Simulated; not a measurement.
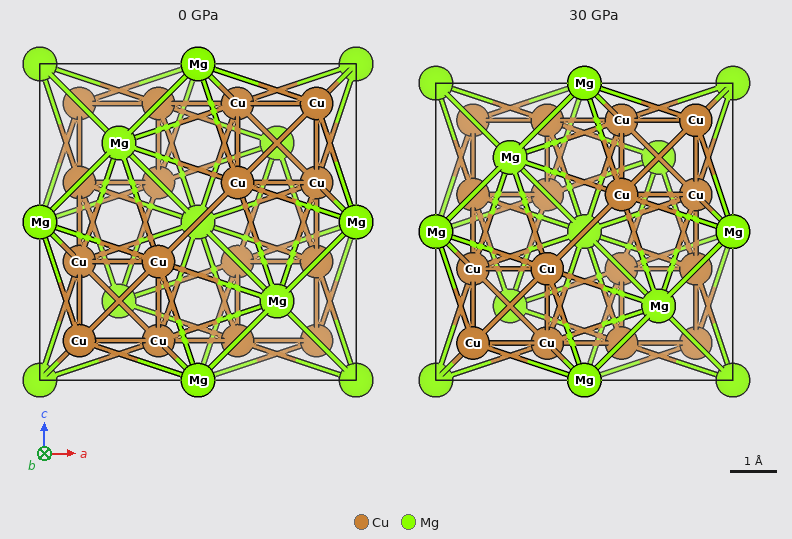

Crystalline MgCu2 (set up in Fd-3m), relaxed (cell and atoms) at several target pressures. The picture shows the first and the last member. The picture is a ball-and-stick view of the conventional cell (4 times the calculation's cell), seen along the b axis. Lengths and directions refer to the drawn axes.

Computed with an electronic-structure code: PBEsol, built-in PAW. Set-up: plane-wave cutoff 420 eV; k-point mesh 5 × 5 × 5; occupations fermi-dirac; smearing width 0.05 eV; no spin polarisation; cell and atoms relaxed; force threshold 0.01 eV/Å.

```json
{"pressure (GPa)": "0", "volume (Å³/atom)": "13.960", "a (Å)": "6.945"}
{"pressure (GPa)": "2", "volume (Å³/atom)": "13.704", "a (Å)": "6.903"}
{"pressure (GPa)": "5", "volume (Å³/atom)": "?", "a (Å)": "?"}
{"pressure (GPa)": "10", "volume (Å³/atom)": "12.883", "a (Å)": "6.762"}
{"pressure (GPa)": "20", "volume (Å³/atom)": "12.136", "a (Å)": "6.629"}
{"pressure (GPa)": "30", "volume (Å³/atom)": "11.568", "a (Å)": "6.524"}
```

> Estimate the missing row from the others, and compare with the calculation.

Murnaghan's form V = V₀(1 + B′P/B₀)^(−1/B′), with V₀ = 13.960 Å³ from the row at zero pressure, fits the other rows with B₀ = 105 GPa and B′ = 4.22 (largest miss 0.006 Å³). At 5 GPa it gives 13.960 × (1 + 4.22 × 5/105)^(−1/4.22) = 13.367 Å³ per atom. The calculation gives 13.364 Å³/atom (a = 6.845 Å). The estimate is 0.003 Å³/atom too high. From the first member to the last: Mg–Mg 3.007 → 2.825 Å, Cu–Mg 2.879 → 2.705 Å, Cu–Cu 2.456 → 2.306 Å.

The whole series:

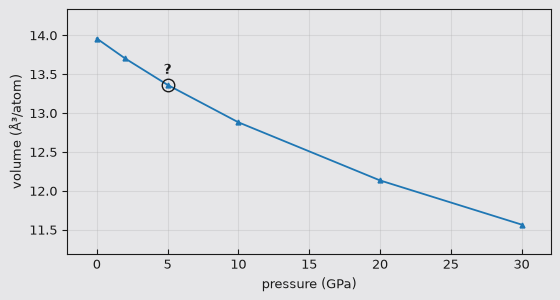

Run times: 6 timed runs behind this (PBEsol cell relaxation; inputs of 6 atoms) took 7.4 to 9.3 s of wall time each (median 7.8 s), on 2 threads of Arm Neoverse V2. Launch command: `dft run input.yaml --threads 2 --pin off --max-ram 5632MiB --backend cpu --events-out ev --progress --plain --runs-dir out`. The hosts were shared with other jobs. The program was a development build.
